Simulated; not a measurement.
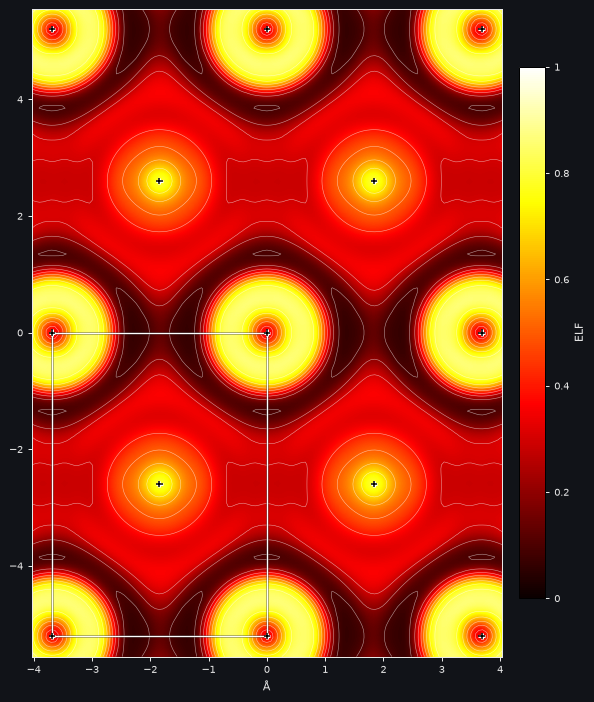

The electron localisation function on a plane through atoms (crosses mark nuclei in the plane).

Method: DFT PBEsol, scalar-relativistic, plane waves, PAW.

Candidates:
A. YHg, a = 3.68 Å, b = 3.68 Å, c = 3.68 Å, α = 90.00°, β = 90.00°, γ = 90.00°. Space group Pm-3m; computed without spin polarisation.
B. Tl, a = 3.78 Å, b = 3.78 Å, c = 3.78 Å, α = 90.00°, β = 90.00°, γ = 90.00°. Space group Im-3m; changed on purpose from its base cell (strain -0.025 along x and y, -0.025 along z, atoms carried along); computed pressure about 2 GPa in this cell; computed without spin polarisation.

> Which system is this?

Candidate A: YHg on the (011̄) plane of the conventional cell, which holds Y and Hg. Y–Hg (3.19 Å): the ELF is about 0.25 at the midpoint: no localised pair shows between them.

Of two timed runs behind this (PBEsol single point), the shorter took 3.3 s of wall time and the longer 12 s, on one thread of Arm Neoverse N1 or Arm Neoverse V2. The hosts were shared, so the times are rough. The program was a development build.
